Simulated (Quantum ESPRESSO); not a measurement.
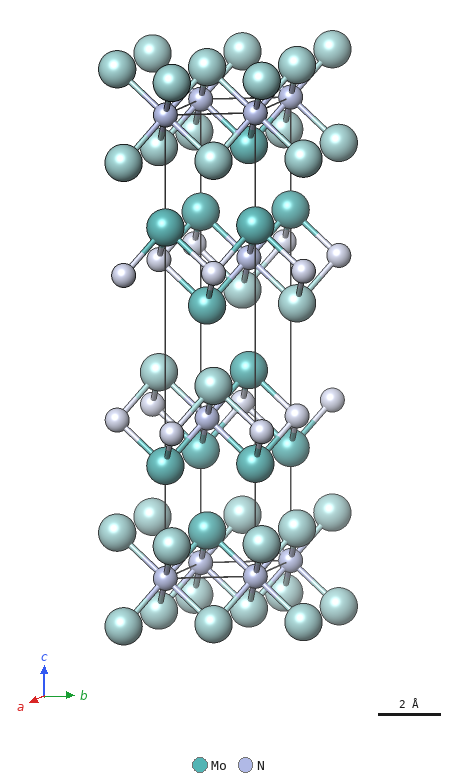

**Figure 1.** The input geometry (ball-and-stick view of the cell 3 times as large as that of the calculation, set on its symmetry axes, seen slightly off an axis; neighbours outside the cell are drawn fainter). An atom can appear more than once, as a periodic image. Near neighbours in the periodic cell (some may lie outside the picture): Mo has 3 N at 2.19 Å; N has 6 Mo at 2.19 Å.

Single-point calculation, with input and output: Mo₂N

System: Mo₂N (3 atoms in the cell).
Method: Kohn-Sham DFT of a periodic cell, PBEsol, GBRV 1.5 PBEsol, no spin polarisation (Quantum ESPRESSO 7.5).

The structure derives from a Materials Project entry. The volume is scaled by 1.06.

**Output**
```
This program is part of the open-source Quantum ESPRESSO suite
     for quantum simulation of materials; please cite
         "P. Giannozzi et al., J. Phys.:Condens. Matter 21 395502 (2009);
         "P. Giannozzi et al., J. Phys.:Condens. Matter 29 465901 (2017);
         "P. Giannozzi et al., J. Chem. Phys. 152 154105 (2020);
          URL
     in publications or presentations arising from this work. More details at

     Message from routine setup:
     using ibrav=0 with symmetry is DISCOURAGED, use correct ibrav instead

     K-points division:     npool     =       2
     Subspace diagonalization in iterative solution of the eigenvalue problem:
     a serial algorithm will be used

     G-vector sticks info
     --------------------
     sticks:   dense  smooth     PW     G-vecs:    dense   smooth      PW
     Sum        1547     775    267                29729    10493    2125

     Using Slab Decomposition

     bravais-lattice index     =            0
     lattice parameter (alat)  =      10.1571  a.u.
     unit-cell volume          =     257.3008 (a.u.)^3
     number of atoms/cell      =            3
     number of atomic types    =            2
     number of electrons       =        33.00
     number of Kohn-Sham states=           24
     kinetic-energy cutoff     =      45.0000  Ry
     charge density cutoff     =     360.0000  Ry
     scf convergence threshold =      6.0E-10
     mixing beta               =       0.5000
     number of iterations used =            8  plain     mixing
     Exchange-correlation= SLA  PW   PSX  PSC
                           (   1   4  10   8   0   0   0)

     celldm(1)=  10.157078  celldm(2)=   0.000000  celldm(3)=   0.000000
     celldm(4)=   0.000000  celldm(5)=   0.000000  celldm(6)=   0.000000

     crystal axes: (cart. coord. in units of alat)
               a(1) = (   0.273315   0.157798   0.948893 )
               a(2) = (  -0.273315   0.157798   0.948893 )
               a(3) = (   0.000000  -0.315597   0.948893 )

     reciprocal axes: (cart. coord. in units 2 pi/alat)
               b(1) = (  1.829391  1.056200  0.351286 )
               b(2) = ( -1.829391  1.056200  0.351286 )
               b(3) = (  0.000000 -2.112399  0.351286 )

     PseudoPot. # 1 for Mo read from file:
     mo_pbesol_v1.uspp.F.UPF
     Pseudo is Ultrasoft + core correction, Zval = 14.0
     Generated by new atomic code, or converted to UPF format
     Using radial grid of  889 points,  6 beta functions with:
                l(1) =   0
                l(2) =   0
                l(3) =   1
                l(4) =   1
                l(5) =   2
                l(6) =   2
     Q(r) pseudized with  6 coefficients,  rinner =    1.000   1.000   1.000
                                                       1.000   1.000

     PseudoPot. # 2 for N  read from file:
     n_pbesol_v1.2.uspp.F.UPF
     Pseudo is Ultrasoft + core correction, Zval =  5.0
     Generated by new atomic code, or converted to UPF format
     Using radial grid of  729 points,  4 beta functions with:
                l(1) =   0
                l(2) =   0
                l(3) =   1
                l(4) =   1
     Q(r) pseudized with  8 coefficients,  rinner =    0.900   0.900   0.900

     atomic species   valence    mass     pseudopotential
     Mo               14.00    95.95000     Mo( 1.00)
     N                 5.00    14.00700     N ( 1.00)

     12 Sym. Ops., with inversion, found

   Cartesian axes

     site n.     atom                  positions (alat units)
         1        Mo     tau(   1) = (  -0.0000000  -0.0000000   2.1552457  )
         2        Mo     tau(   2) = (   0.0000000  -0.0000000   0.6914343  )
         3        N      tau(   3) = (   0.0000000   0.0000000   0.0000000  )

     number of k points=   146  Fermi-Dirac smearing, width (Ry)=  0.0037

     Number of k-points >= 100: set verbosity='high' to print them.

     Dense  grid:    29729 G-vectors     FFT dimensions: (  64,  64,  64)

     Smooth grid:    10493 G-vectors     FFT dimensions: (  45,  45,  45)

     Initial potential from superposition of free atoms

     starting charge      32.9981, renormalised to      33.0000
     Starting wfcs are   30 randomized atomic wfcs

     Self-consistent Calculation

     iteration #  1     ecut=    45.00 Ry     beta= 0.50
     Davidson diagonalization with overlap
     ethr =  1.00E-02,  avg # of iterations =  2.1

     total energy              =    -298.70339185 Ry
     estimated scf accuracy    <       0.34850833 Ry

     iteration #  2     ecut=    45.00 Ry     beta= 0.50
     Davidson diagonalization with overlap
     ethr =  1.06E-03,  avg # of iterations =  2.1

     total energy              =    -298.74356266 Ry
     estimated scf accuracy    <       0.48907063 Ry

     iteration #  3     ecut=    45.00 Ry     beta= 0.50
     Davidson diagonalization with overlap
     ethr =  1.06E-03,  avg # of iterations =  2.0

     total energy              =    -298.83585898 Ry
     estimated scf accuracy    <       0.02573411 Ry

     iteration #  4     ecut=    45.00 Ry     beta= 0.50
     Davidson diagonalization with overlap
     ethr =  7.80E-05,  avg # of iterations =  2.2

     total energy              =    -298.83922485 Ry
     estimated scf accuracy    <       0.00093626 Ry

     iteration #  5     ecut=    45.00 Ry     beta= 0.50
     Davidson diagonalization with overlap
     ethr =  2.84E-06,  avg # of iterations =  3.6

     total energy              =    -298.83931806 Ry
     estimated scf accuracy    <       0.00014367 Ry

     iteration #  6     ecut=    45.00 Ry     beta= 0.50
     Davidson diagonalization with overlap
     ethr =  4.35E-07,  avg # of iterations =  2.1

     total energy              =    -298.83935218 Ry
     estimated scf accuracy    <       0.00002134 Ry

     iteration #  7     ecut=    45.00 Ry     beta= 0.50
     Davidson diagonalization with overlap
     ethr =  6.47E-08,  avg # of iterations =  2.0

     total energy              =    -298.83935633 Ry
     estimated scf accuracy    <       0.00000037 Ry

     iteration #  8     ecut=    45.00 Ry     beta= 0.50
     Davidson diagonalization with overlap
     ethr =  1.13E-09,  avg # of iterations =  2.7

     total energy              =    -298.83935647 Ry
     estimated scf accuracy    <       0.00000001 Ry

     iteration #  9     ecut=    45.00 Ry     beta= 0.50
     Davidson diagonalization with overlap
     ethr =  3.37E-11,  avg # of iterations =  3.0

     total energy              =    -298.83935647 Ry
     estimated scf accuracy    <          1.0E-09 Ry

     iteration # 10     ecut=    45.00 Ry     beta= 0.50
     Davidson diagonalization with overlap
     ethr =  3.11E-12,  avg # of iterations =  2.0

     total energy              =    -298.83935647 Ry
     estimated scf accuracy    <          7.2E-10 Ry

     iteration # 11     ecut=    45.00 Ry     beta= 0.50
     Davidson diagonalization with overlap
     ethr =  2.17E-12,  avg # of iterations =  2.0

     End of self-consistent calculation

     Number of k-points >= 100: set verbosity='high' to print the bands.

     the Fermi energy is    19.4576 ev

!    total energy              =    -298.83935647 Ry
     estimated scf accuracy    <          3.5E-11 Ry
     smearing contrib. (-TS)   =      -0.00106323 Ry
     internal energy E=F+TS    =    -298.83829325 Ry

     The total energy is F=E-TS. E is the sum of the following terms:
     one-electron contribution =     -37.99388326 Ry
     hartree contribution      =      39.21191269 Ry
     xc contribution           =     -43.61815692 Ry
     ewald contribution        =    -256.43816575 Ry

     convergence has been achieved in  11 iterations

     Forces acting on atoms (cartesian axes, Ry/au):

     atom    1 type  1   force =    -0.00000000   -0.00000000   -0.02034134
     atom    2 type  1   force =     0.00000000   -0.00000000    0.02034134
     atom    3 type  2   force =     0.00000000   -0.00000000    0.00000000

     Total force =     0.028767     Total SCF correction =     0.000053

     Computing stress (Cartesian axis) and pressure

          total   stress  (Ry/bohr**3)                   (kbar)     P=     -233.68
  -0.00148807  -0.00000000   0.00000000         -218.90       -0.00        0.00
  -0.00000000  -0.00148807  -0.00000000           -0.00     -218.90       -0.00
   0.00000000   0.00000000  -0.00178948            0.00        0.00     -263.24

=------------------------------------------------------------------------------=
   JOB DONE.
=------------------------------------------------------------------------------=
```

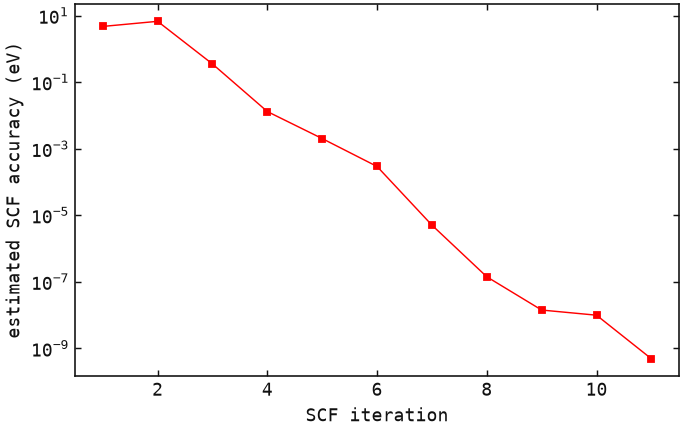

**Figure 2.** Convergence of the self-consistent field: estimated SCF accuracy against the iteration. The field takes 11 iterations in all.

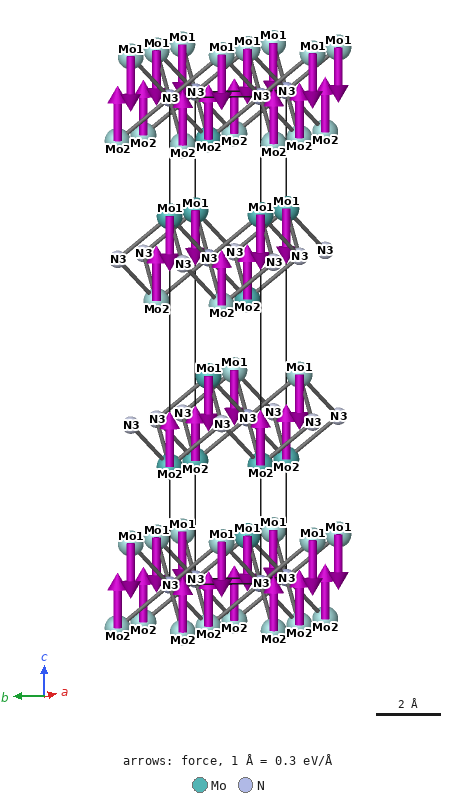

**Figure 3.** Forces on the atoms as pink arrows (ball-and-stick view of the cell 3 times as large as that of the calculation, set on its symmetry axes, seen at an oblique angle; neighbours outside the cell are drawn fainter; atoms are numbered from 1 in the order of the input). The largest act on Mo1, Mo2 (0.52 eV/Å). The geometry is not a stationary point of this energy.

This output came from the following input.

**Input**
```
&CONTROL
  calculation = 'scf'
  prefix = 'pwscf'
  outdir = './tmp'
  pseudo_dir = './pseudo'
  tprnfor = .true.
  tstress = .true.
  disk_io = 'nowf'
/
&SYSTEM
  ibrav = 0
  nat = 3
  ntyp = 2
  ecutwfc = 45
  ecutrho = 360
  nbnd = 24
  occupations = 'smearing'
  smearing = 'fd'
  degauss = 0.00367493
/
&ELECTRONS
  conv_thr = 6d-10
  electron_maxstep = 120
  mixing_beta = 0.5
/
ATOMIC_SPECIES
Mo    95.9500 mo_pbesol_v1.uspp.F.UPF
N     14.0070 n_pbesol_v1.2.uspp.F.UPF
CELL_PARAMETERS angstrom
   1.4690389683    0.8481500438    5.1002012951
  -1.4690389683    0.8481500438    5.1002012951
   0.0000000000   -1.6963000876    5.1002012951
ATOMIC_POSITIONS crystal
Mo     0.7571085200    0.7571085200    0.7571085200
Mo     0.2428914800    0.2428914800    0.2428914800
N      0.0000000000    0.0000000000    0.0000000000
K_POINTS automatic
11 11 11 0 0 0
```

Launch command:
```bash
OMP_NUM_THREADS=1 mpirun -n 2 pw.x -nk 2 -in pw.in > pw.out
```

**Results in brief**

```json
{"quantity": "outcome", "value": "converged"}
{"quantity": "space group (tolerance 0.01 Å)", "value": "R-3m (166)"}
{"quantity": "electrons treated", "value": "33"}
{"quantity": "free energy", "value": "−4065.9166 eV"}
{"quantity": "Fermi energy", "value": "19.458 eV"}
{"quantity": "gap on the k-point mesh", "value": "none (metallic)"}
{"quantity": "pressure", "value": "−23.37 GPa"}
{"quantity": "largest force (length of the vector)", "value": "0.523 eV/Å"}
{"quantity": "hardware", "value": "2 threads of Arm Neoverse V2, 24 GiB of memory available, shared host"}
{"quantity": "wall time", "value": "1.8 min (CPU time 3.6 min)"}
{"quantity": "peak memory", "value": "0.3 GiB"}
```

The cell holds an odd number of electrons but the run has no spin polarisation. The cell is under a tension of 23 GPa at this level, so it is not at its volume of zero pressure.
